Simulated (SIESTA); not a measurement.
**CuI: 7 runs along one coordinate**

System: CuI (F-43m, 2 atoms in the cell).
Method: Kohn-Sham DFT of a periodic cell, PBE, PseudoDojo 0.4 standard, converted to PSML, no spin polarisation (SIESTA 5.4.2).

The 7 runs differ only in the geometry, by an even scaling of the cell at fixed fractional positions. The structure derives from an entry of the Crystallography Open Database.

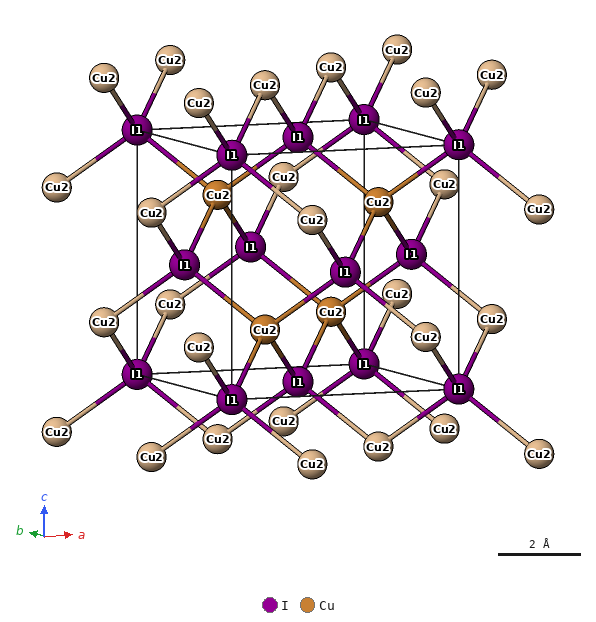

Figure 1. The structure of run 4 (ball-and-stick view of the cell 4 times as large as that of the calculation, set on its symmetry axes, seen slightly off an axis; neighbours outside the cell are drawn fainter; atoms are numbered from 1 in the order of the input). An atom can appear more than once, as a periodic image.

## The input of run 4
```
SystemName                      Marshite
SystemLabel                     CuI
NumberOfSpecies                 2
NumberOfAtoms                   2
%block ChemicalSpeciesLabel
  1  53 I
  2  29 Cu
%endblock ChemicalSpeciesLabel
%include structure.fdf

%block kgrid.MonkhorstPack
    8   0   0  0.0
    0   8   0  0.0
    0   0   8  0.0
%endblock kgrid.MonkhorstPack
XC.Functional                   GGA
XC.Authors                      PBE
PAO.BasisSize                   DZP
PAO.EnergyShift                 0.003 Ry
Mesh.Cutoff                     800 Ry
OccupationFunction              FD
ElectronicTemperature           0.05 eV
MaxSCFIterations                120
SCF.MustConverge                false
SCF.Mixer.Method                Pulay
SCF.Mixer.Weight                0.25
SCF.Mixer.History               8
SCF.DM.Tolerance                5.0e-05
SCF.H.Tolerance                 1.0e-03 eV
WriteForces                     true
Charge.Mulliken                 end
%block PAO.Basis
  Cu 5
  n=3 0 2
    2.369 0.000
  n=4 0 2
    7.268 0.000
  n=3 1 2
    2.657 0.000
  n=4 1 1
    7.268
  n=3 2 2
    4.927 0.000
%endblock PAO.Basis
```

## File structure.fdf of run 4
```
LatticeConstant                 1.0 Ang
%block LatticeVectors
     0.0000000000     3.0315000000     3.0315000000
     3.0315000000     0.0000000000     3.0315000000
     3.0315000000     3.0315000000     0.0000000000
%endblock LatticeVectors
AtomicCoordinatesFormat         Fractional
%block AtomicCoordinatesAndAtomicSpecies
     0.0000000000     0.0000000000     0.0000000000  1  I
     0.7500000000     0.7500000000     0.7500000000  2  Cu
%endblock AtomicCoordinatesAndAtomicSpecies
```

Command:
```bash
siesta CuI.fdf > CuI.out 2>&1
```

Run 5 differs from it as follows:
```diff
-     0.0000000000     3.0315000000     3.0315000000
-     3.0315000000     0.0000000000     3.0315000000
-     3.0315000000     3.0315000000     0.0000000000
+     0.0000000000     3.0515767440     3.0515767440
+     3.0515767440     0.0000000000     3.0515767440
+     3.0515767440     3.0515767440     0.0000000000
```

## Results, with one run withheld

```tsv
run	volume per atom (Å³)	free energy per atom, from the lowest run given (meV)	pressure (GPa)	gap on the mesh (eV)
1	26.188	36.48	4.84	1.98
2	26.745	21.82	3.61	1.89
3	27.302	11.30	2.49	1.81
4	27.859	4.38	1.53	1.73
5	28.417	?	?	?
6	28.974	0.00	−0.16	1.58
7	29.531	1.82	−0.86	1.51
```

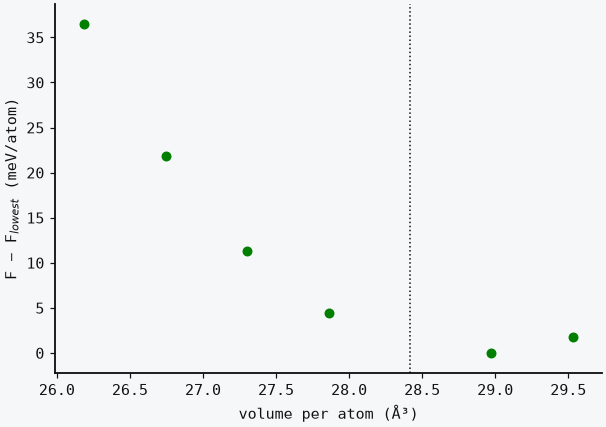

Figure 2. Free energy per atom of the runs given; the dotted line marks run 5.

Estimate the energy of run 5 from the others.

A cubic polynomial in V^(−2/3) (the Birch–Murnaghan form), fitted to the 6 runs given, misses them by at most 0.02 meV per atom. With x = V^(−2/3) − 0.10917 Å⁻², it reads F = 5.7568 + 4108.2 x + 7.3365e+05 x² + 3.3917e+06 x³ (meV per atom). At run 5 it gives 0.74 meV per atom, and the run itself gives 0.67. The slope of the fit gives a pressure −dF/dV of 0.61 GPa there, and the run prints 0.62 GPa. The fit has its minimum at 28.848 Å³ per atom, where V d²F/dV² gives 39.3 GPa: the bulk modulus at this level, since symmetry fixes the shape and the positions. The gap on the mesh goes, without turning, from 1.98 eV in run 1 to 1.51 eV in run 7; run 5 has 1.66 eV. These are gaps of this functional on this mesh, which can miss the band edges; they aren't the measured gap.

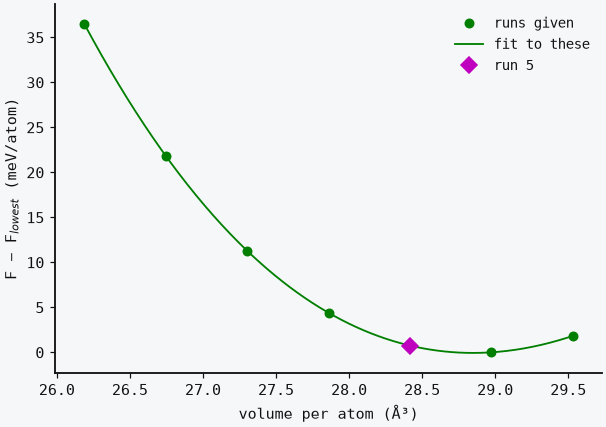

Figure 3. The fit and the withheld run.

## Some lines of the output (run 5)
```
[...]
outcell: Cell volume (Ang**3)        :     56.8333
stepf: Fermi-Dirac step function
siesta: Etot    =     -5492.385894
siesta: FreeEng =     -5492.393748
        iscf     Eharris(eV)        E_KS(eV)     FreeEng(eV)     dDmax    Ef(eV) dHmax(eV)
siesta: E_KS(eV) =            -5511.0610
siesta: E_KS - E_eggbox =     -5511.0610
siesta: Etot    =     -5511.061017
siesta: FreeEng =     -5511.061017
siesta:         Fermi =      -2.918266
siesta: Cell volume =         56.833301 Ang**3
    Orbital volume contribution        =           1.540049 eV
```

Notes: Points of doubt noted for this run: mulliken charges mean little with such far-reaching orbitals. With a small basis of atomic orbitals these values can differ much from converged plane-wave results.

Timing: 7 timed runs behind this (PBE single point; inputs of 2 atoms) took 73 to 86 s of wall time each (median 81 s), on one thread of Intel Xeon at 2.5 GHz (Skylake/Cascade Lake). Launch command of the longest: `siesta < CuI.fdf > CuI.out 2>&1`. The hosts were shared with other jobs.
